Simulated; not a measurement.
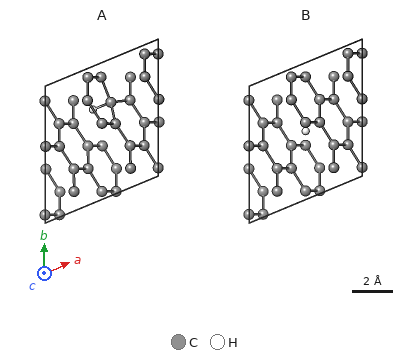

Two geometries of a defect cell of composition HC$_{32}$, drawn at one scale. One is the start of a relaxation, the other its converged end. The picture is a ball-and-stick view of the cell of the calculation, reduced to other axes (origin shifted), seen along the c axis. Lengths and directions refer to the drawn axes.

These are results of DFT PBE+D3(BJ), scalar-relativistic, plane waves, PAW, not measurements. Settings: plane-wave cutoff 420 eV; k-point mesh 4 × 4 × 4; occupations gaussian; smearing width 0.1 eV; no spin polarisation; atoms relaxed in a fixed cell; force threshold 0.02 eV/Å; at most 60 steps.

Q: Which of the two is the end point?

A: Structure A is the relaxed one. Case: H interstitial, charge +0, atoms relaxed. The H atom moves most: 1.28 Å roughly along [−1 3 1]. Largest moves by element: H 1.28 Å, C 0.33 Å. The cell stays as it was. Among the contacts that change: C–H 2.131 → 1.130 Å, C–C 1.423 → 1.486 Å, C–C 1.423 → 1.405 Å, C–C 1.423 → 1.431 Å. New near contacts form, among them: C–H (2.13 → 1.13 Å). Bond angles that change, for instance: C–C–C 120.0° → 116.2°. After 14 accepted moves (17 points after the start) the energy has fallen by 1.770 eV per cell of the calculation. The largest force component goes from 0.3 to 0.0036 eV/Å. The line search rejected the trial steps at points 9, 13, 16 of the run, counted from 0. The run took 11 min on 4 threads of Arm Neoverse V2 (shared host), peak memory 1.5 GiB.

Limits of the set-up: the periodic images lie only 7.1 Å apart, so the values are limited by the cell's size.
